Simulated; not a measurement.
Here is a crystal structure:

```
Ti O
1.0
     3.78420    0.00000    0.00000
     0.00000    3.78420    0.00000
     0.00000    0.00000    9.51460
Ti O
4 8
Direct
  0.00000 0.00000 0.00000
  0.00000 0.50000 0.25000
  0.50000 0.50000 0.50000
  0.50000 0.00000 0.75000
  0.00000 0.00000 0.20810
  0.00000 0.50000 0.45810
  0.00000 0.50000 0.04190
  0.50000 0.50000 0.29190
  0.50000 0.50000 0.70810
  0.50000 0.00000 0.95810
  0.50000 0.00000 0.54190
  0.00000 0.00000 0.79190
```

Question: Before looking at a picture, describe the arrangement of atoms.

Answer: It has the composition TiO$_{2}$. It is body-centred tetragonal, space group I4_1/amd (No. 141). Type of structure: anatase. Cell content 4 Ti, 8 O; Z = 4. The polyhedra are TiO6 octahedra; they share corners and edges. Each Ti atom is coordinated by six O in a distorted octahedral arrangement at 1.93 to 1.98 Å. The coordination shell of O holds three Ti at 1.93 to 1.98 Å. Some metal-metal contacts may not be counted. The bonds build a three-dimensional framework.

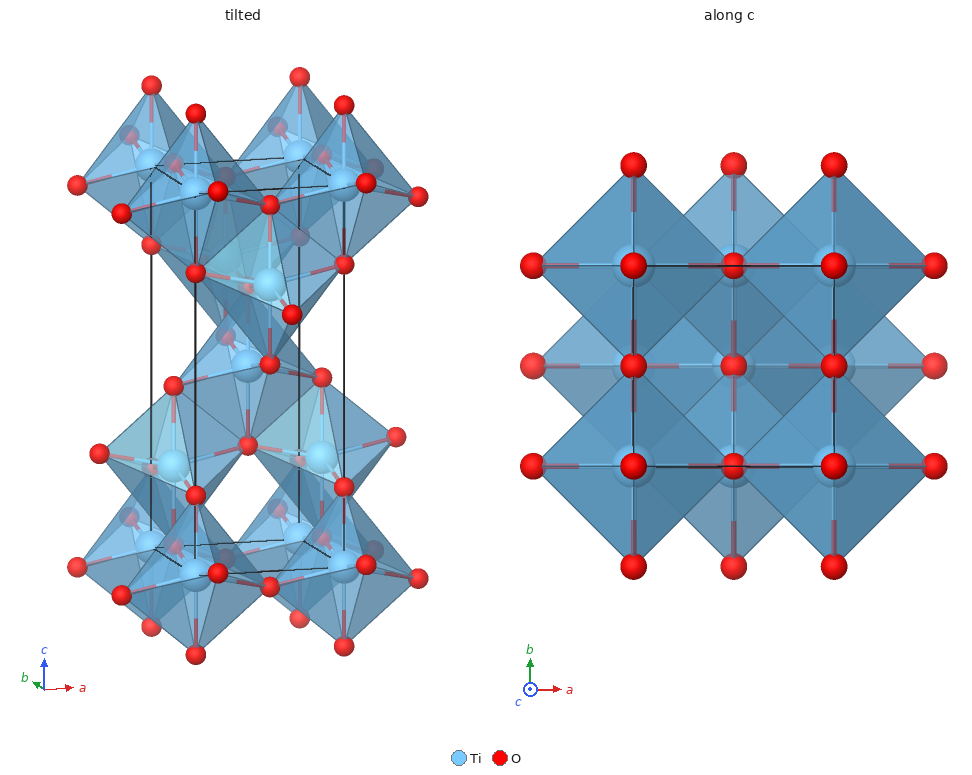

The image is a polyhedral drawing of a crystal, viewed slightly off an axis and along the c axis. Thin lines show the conventional unit cell, with boundary atoms drawn in all their periodic places. A few atoms beyond the faces are included.

Starting structure: a structure based on an entry of the Crystallography Open Database. Earlier steps of the study may have refined or changed the cell and positions. It was run through an electronic-structure code as a DFT input.

At this level of theory the cell isn't at rest (compressed, at 5 GPa), so its distances can differ from those at equilibrium, the more so the softer the solid.

The PBE+U+D3(BJ) single point behind this (6 atoms in its input) took 8.2 s on 2 threads of Arm Neoverse V1, with a peak memory of 0.45 GiB. Launch command: `dft run input.yaml --threads 2 --pin off --max-ram 5120MiB --backend cpu --events-out ev --progress --plain --runs-dir out`. The host was shared, and the program was a development build.
